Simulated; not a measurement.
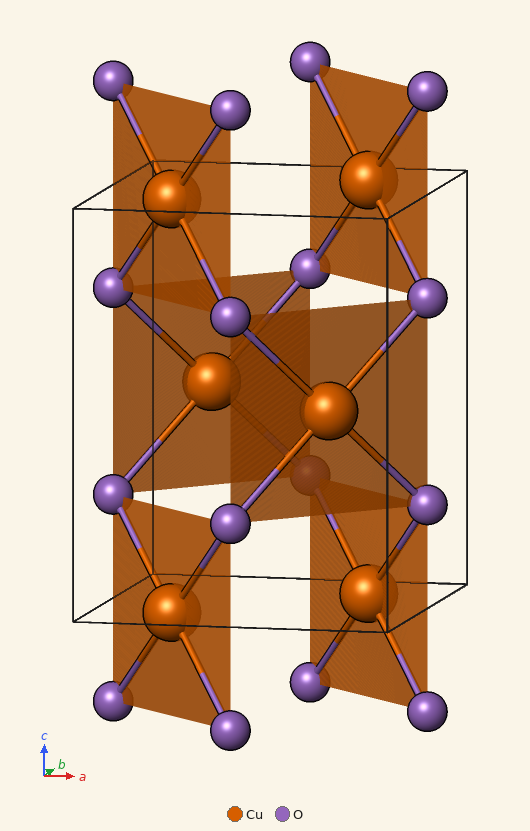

CuO, space group Cccm (No. 66), a = 3.982 Å, b = 4.307 Å, c = 5.156 Å, α = 90.00°, β = 90.00°, γ = 90.00°. An orthographic polyhedral view of the structure, slightly off an axis. Atoms at the boundary of the conventional unit cell (the box) are drawn once for each face, edge or corner they touch. Some neighbours outside the box are added. This one geometry was run with five functionals. The cell is a structure listed in the Materials Project. Other forms of this composition are known.

Alike in all runs: unnamed code; potentials built-in PAW; cutoff 420 eV; k mesh 5 × 5 × 3 on the run's cell of 4 atoms; occupations fermi-dirac, width 0.05 eV; no spin polarisation; no spin-orbit coupling. All runs are metallic.

| level | pressure (GPa) |
| --- | --- |
| HSE06 | -3.3 |
| PBEsol | -6.2 |
| LDA | -12.4 |
| BLYP | 7.0 |
| PBE0 | ? |

Fill in the row of PBE0.

Answer. Pressure -3.6 GPa. That is between PBEsol and HSE06 in pressure.

Order the levels by the equilibrium volume that these pressures point to, smallest first.

Answer. LDA (-12.4 GPa), PBEsol (-6.2 GPa), PBE0 (-3.6 GPa), HSE06 (-3.3 GPa), BLYP (7.0 GPa). A higher pressure at one volume points to a larger equilibrium volume, as long as the bulk moduli are alike; rows a few tenths of a GPa apart can't be told apart.

Notes on single rows: HSE06 and PBE0: the k mesh is coarse (spacing up to 0.43 Å⁻¹), so the values aren't converged, least of all with exact exchange; HSE06 and PBE0: the pressure holds a Pulay correction of +0.6 GPa for the finite cutoff; HSE06, PBEsol, LDA, BLYP and PBE0: the k mesh is coarse (spacing up to 0.43 Å⁻¹), so the values aren't converged; PBEsol: the pressure holds a Pulay correction of +0.7 GPa for the finite cutoff; LDA: the pressure holds a Pulay correction of +0.9 GPa for the finite cutoff.

Caveat: the run has no spin polarisation, which matters if the crystal is magnetic; rows whose functional differs from that of their potentials carry a shift in pressure and volume, which can reorder them.

Run times: 5 timed runs behind this (inputs of 4 atoms) needed 2.7 to 27 s of wall time each (median 2.9 s), on 2 threads of Arm Neoverse V1. Launch command: `dft run input.yaml --threads 2 --pin off --max-ram 5632MiB --backend cpu --events-out ev --progress --plain --runs-dir out`. The hosts were shared with other jobs. The program was a development build.
